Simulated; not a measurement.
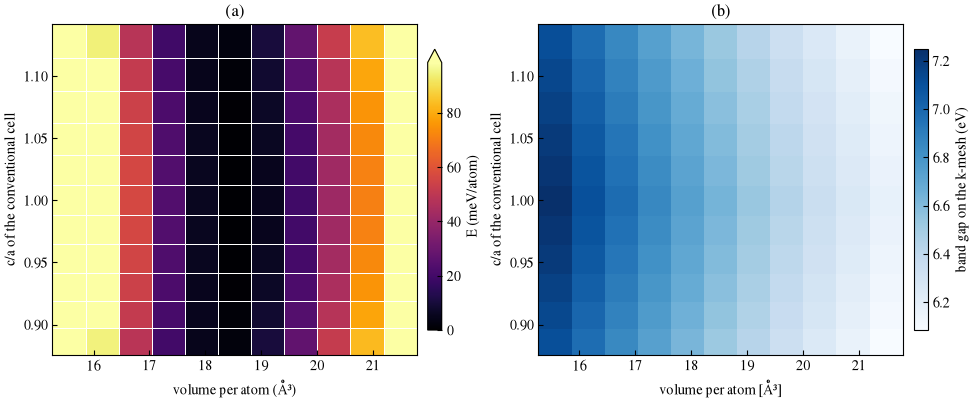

CO2 (Pa-3, No. 205; 12 atoms in the cell). The energy is mapped over volume and the cell's shape. The first coordinate is: volume per atom; the second: c/a of the conventional cell. Nothing is relaxed (fractional coordinates fixed). The grid has 11 × 11 points. Points are written as (first, second). Energies are in meV/atom, from the lowest grid point. The calculation used DFT PBE, scalar-relativistic, plane waves, PAW. Settings: cutoff 520 eV, k-mesh 4×4×4, gaussian smearing 0.05 eV, no spin polarisation.

Panel (a) is the energy; panel (b) is the computed band gap on the k-mesh, in eV.

In the figure: one coloured cell a grid point, one colour for all values above the top of the scale.

How does the band gap on the k-mesh vary over the map, and what is it at the lowest grid point?

It runs from 6.08 eV at (21.49 Å³, 0.886) to 7.25 eV at (15.56 Å³, 1.000). At the lowest grid point, (18.52 Å³, 1.000), it is 6.64 eV.

| c/a of the conventional cell ↓, volume per atom → | 15.56 | 16.15 | 16.75 | 17.34 | 17.93 | 18.52 | 19.12 | 19.71 | 20.30 | 20.90 | 21.49 |
| --- | --- | --- | --- | --- | --- | --- | --- | --- | --- | --- | --- |
| 1.128 | 7.11 | 6.98 | 6.86 | 6.74 | 6.63 | 6.53 | 6.43 | 6.34 | 6.25 | 6.17 | 6.09 |
| 1.101 | 7.14 | 7.01 | 6.88 | 6.77 | 6.66 | 6.55 | 6.46 | 6.37 | 6.28 | 6.19 | 6.11 |
| 1.075 | 7.17 | 7.04 | 6.91 | 6.79 | 6.68 | 6.58 | 6.48 | 6.39 | 6.30 | 6.21 | 6.13 |
| 1.049 | 7.20 | 7.06 | 6.93 | 6.82 | 6.70 | 6.60 | 6.50 | 6.41 | 6.32 | 6.23 | 6.15 |
| 1.024 | 7.22 | 7.09 | 6.96 | 6.84 | 6.72 | 6.62 | 6.52 | 6.42 | 6.33 | 6.25 | 6.16 |
| 1.000 | 7.25 | 7.11 | 6.98 | 6.86 | 6.74 | 6.64 | 6.54 | 6.44 | 6.35 | 6.26 | 6.18 |
| 0.976 | 7.22 | 7.09 | 6.96 | 6.84 | 6.72 | 6.62 | 6.52 | 6.42 | 6.33 | 6.25 | 6.16 |
| 0.953 | 7.20 | 7.06 | 6.93 | 6.82 | 6.70 | 6.60 | 6.50 | 6.41 | 6.32 | 6.23 | 6.15 |
| 0.930 | 7.17 | 7.04 | 6.91 | 6.79 | 6.68 | 6.58 | 6.48 | 6.39 | 6.30 | 6.21 | 6.13 |
| 0.908 | 7.14 | 7.01 | 6.88 | 6.76 | 6.66 | 6.55 | 6.46 | 6.36 | 6.28 | 6.19 | 6.11 |
| 0.886 | 7.11 | 6.97 | 6.85 | 6.74 | 6.63 | 6.53 | 6.43 | 6.34 | 6.25 | 6.17 | 6.08 |

Time and hardware: the run behind this (12 atoms in its input) took 9.1 min (wall time) on 2 threads of Intel Xeon 6975P-C (Granite Rapids). Launch command: `dft run input.yaml --threads 2 --pin off --max-ram 4096MiB --backend cpu --events-out ev --progress --plain --runs-dir out`. The host was shared, so the time is rough. The program was a development build.
